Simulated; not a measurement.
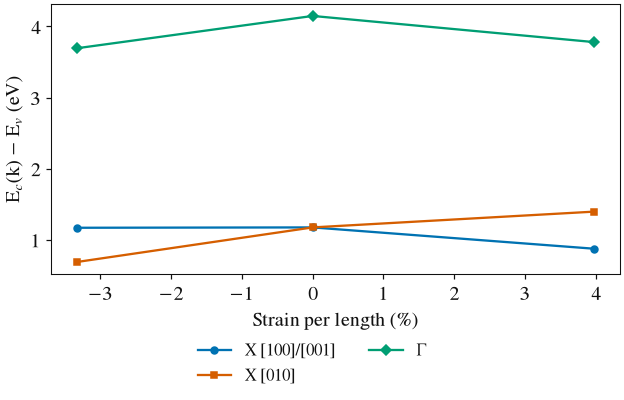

Lowest conduction level at each named k point, counted from the valence-band top at Γ.

System: antifluorite-type Be$_{2}$C, space group Fm-3m (No. 225), 3 atoms in the primitive cell, relaxed with r2SCAN; unstrained, cubic a = 4.321 Å. The cell is strained along y with the other two lengths held; symmetry fixes the atoms. Points keep the names of the unstrained cell; those that the strain makes unlike carry their directions on the cubic axes x, y, z. Computed with an electronic-structure code: PBE, built-in PAW set, no spin polarisation, no spin-orbit coupling, 10×10×10 k mesh, 420 eV cutoff.

Question: How does the strain split the X points of the conduction band?

Answer: Unstrained, the X points are equivalent. At +3.98 % the lowest conduction level is 0.87 eV at X [100]/[001] and 1.40 eV at X [010] above the valence top, a splitting of 0.52 eV, or 131 meV for each 1 % of strain on average.

The values:
```csv
strain,X [100]/[001] (eV),X [010] (eV),Γ (eV)
−3.33 %,1.17,0.69,3.69
0 %,1.17,1.17,4.15
+3.98 %,0.87,1.40,3.78
```

The strain splits the threefold valence top at Γ, and levels count from its highest part. LDA, GGA and most meta-GGA functionals understate gaps. The cell comes from a database of computed structures, and whether it is the stable form of this composition wasn't checked. The lowest empty level at Γ is threefold here, not the s-like one.

Cost: 3 timed runs behind this (PBE single point; inputs of 3 atoms) took 0.35 to 0.92 s of wall time each, on 4 threads of Arm Neoverse N1 or Arm Neoverse V2. Launch command of the longest: `dft run input.yaml --threads 4 --pin off --max-ram 3686MiB --backend cpu --events-out ev --progress --plain --runs-dir out`. The hosts were shared with other jobs. The program was a development build.
